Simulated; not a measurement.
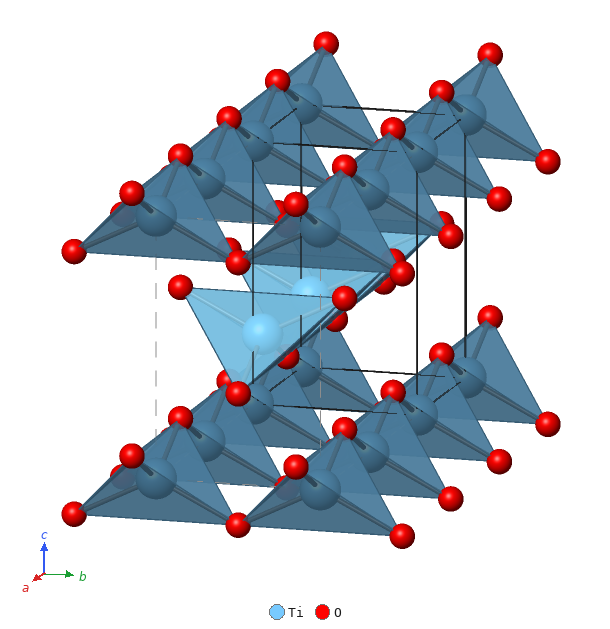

Shown here is a polyhedral view of the crystal, taken slightly off an axis. 3×1×1 cells are drawn; the solid outline is the conventional unit cell. A few atoms beyond the faces are included.

What is this?

The formula is TiO$_{2}$. Space group P4_2/nmc (No. 137), lattice primitive tetragonal. The cell comprises 2 formula units: 2 Ti, 4 O. By contacts within bonding range, the coordination numbers are Ti 4 and O 2. Some metal-metal contacts may not be counted.

The initial geometry was a structure listed in the Materials Project, with elements exchanged, so it need not be a known form of the compound. The geometry was optimised with DFT PBE, scalar-relativistic, plane waves, PAW.

Cost: the PBE cell relaxation behind this (12 atoms in its input) needed 24 s of wall time on 2 threads of Intel Xeon Platinum 8259CL (Skylake/Cascade Lake), with a peak memory of 0.58 GiB. The host was shared, and the program was a development build.
